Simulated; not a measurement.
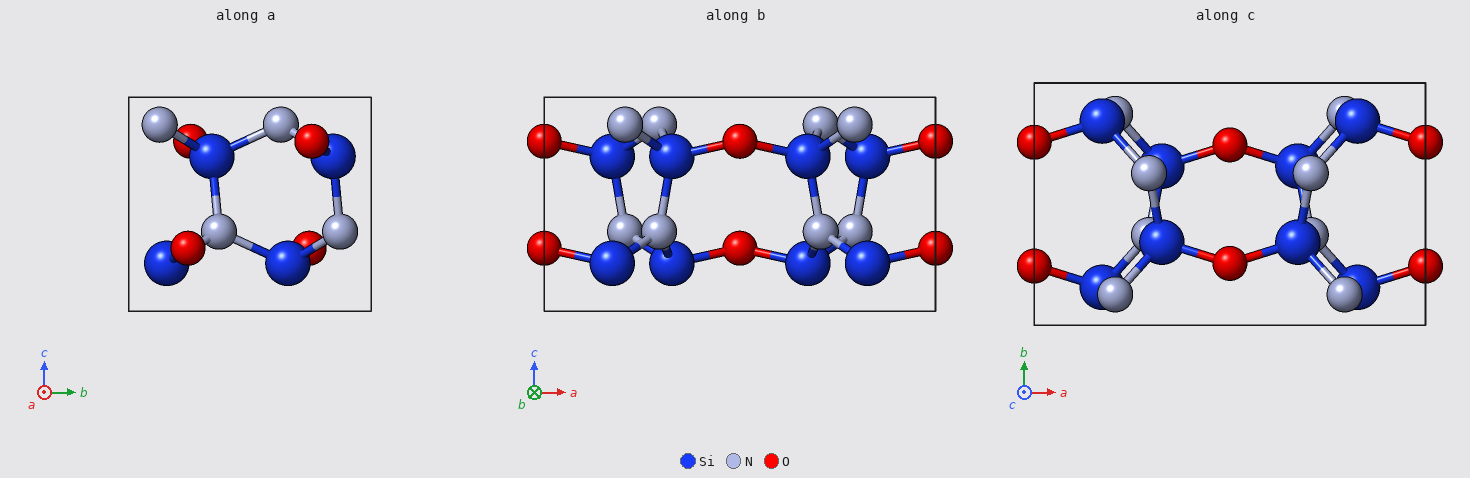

Crystal structure, ball-and-stick style, seen along the a axis, along the b axis and along the c axis. The frame is the conventional unit cell; atoms at its boundary are shown with their periodic copies.

The box has a = 8.75 Å, b = 5.42 Å, c = 4.78 Å, α = 90.00°, β = 90.00°, γ = 90.00°.

Treated as bonds: N–Si up to 2.11 Å, O–Si up to 2.05 Å (cut-off distances).

Read off the composition.

Si$_{2}$N$_{2}$O. The cell holds 8 Si, 8 N, 4 O, counting shared atoms by their share.

To which lattice type does it belong?

Base-centred orthorhombic.

Name the space group.

Cmc2_1 (No. 36), with Si on 8b, N on 8b and O on 4a.

Describe the coordination of N.

Each N has three Si in a trigonal planar arrangement at about 1.7 Å.

Origin of the cell: a structure as deposited in the Crystallography Open Database. The cell was then strained or its atoms displaced on purpose. The atoms were relaxed in a fixed cell with DFT, PBE, plane-wave PAW, scalar-relativistic, frozen cores.

At this level of theory the cell isn't at rest (compressed, at 8 GPa), so its distances can differ from those at equilibrium, the more so the softer the solid.

The run behind this (10 atoms in its input) took 16 s (wall time) on 4 threads of Intel Xeon 6975P-C (Granite Rapids), with a peak memory of 0.56 GiB. Launch command: `dft run input.yaml --threads 4 --pin off --max-ram 8192MiB --backend cpu --events-out ev --progress --plain --runs-dir out`. The host was shared, so the time is rough. The program was a development build.
